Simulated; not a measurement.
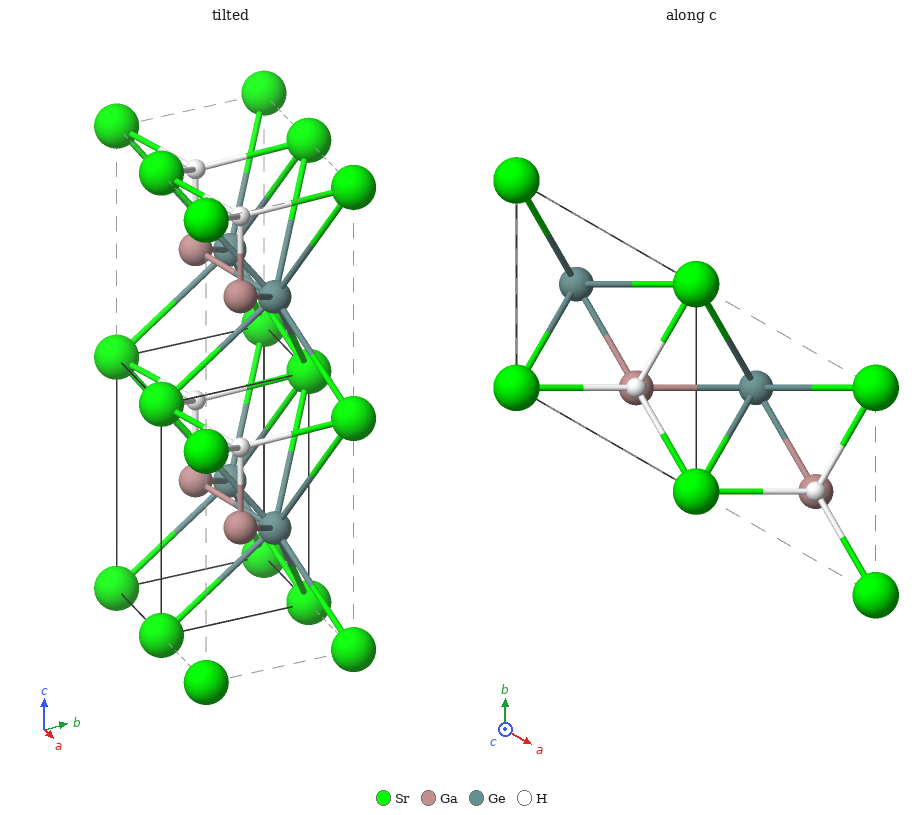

Structure drawing (ball-and-stick), viewed slightly off an axis and along the c axis. The solid frame is a single conventional unit cell within a 2×1×2 block. Cell: a = 4.213 Å, b = 4.213 Å, c = 4.990 Å, α = 90.00°, β = 90.00°, γ = 120.00°.

Characterise what is shown.

The stoichiometry is SrGaGeH. Space group P3m1 (No. 156), lattice primitive hexagonal. One cell contains 1 Sr, 1 Ga, 1 Ge, 1 H, 4 atoms in all. Ga is coordinated by three Ge and one H in a distorted tetrahedral arrangement (about 2.5 Å to Ge, 1.7 Å to H). Ge bonds to six Sr and three Ga (about 3.3 to 3.7 Å to Sr, 2.5 Å to Ga). The neighbours of H are three Sr and one Ga in a distorted tetrahedral arrangement (about 2.5 Å to Sr, 1.7 Å to Ga). With all bonds counted the structure is a three-dimensional framework. Leaving out the bonds to Sr, what remains is GaGeH layers parallel to (001).

The cell started as a structure as deposited in the Crystallography Open Database. Earlier steps of the study may have refined or changed the cell and positions. It was the input of a calculation with the program.

The run behind this (4 atoms in its input, 3 SCF iterations) took 55 s of wall time on one thread of Arm Neoverse V2. Command: `dft run input.yaml --threads 1 --pin off --max-ram 2560MiB --backend cpu --events-out ev --progress --plain --runs-dir out`. The host was shared, and the program was a development build.
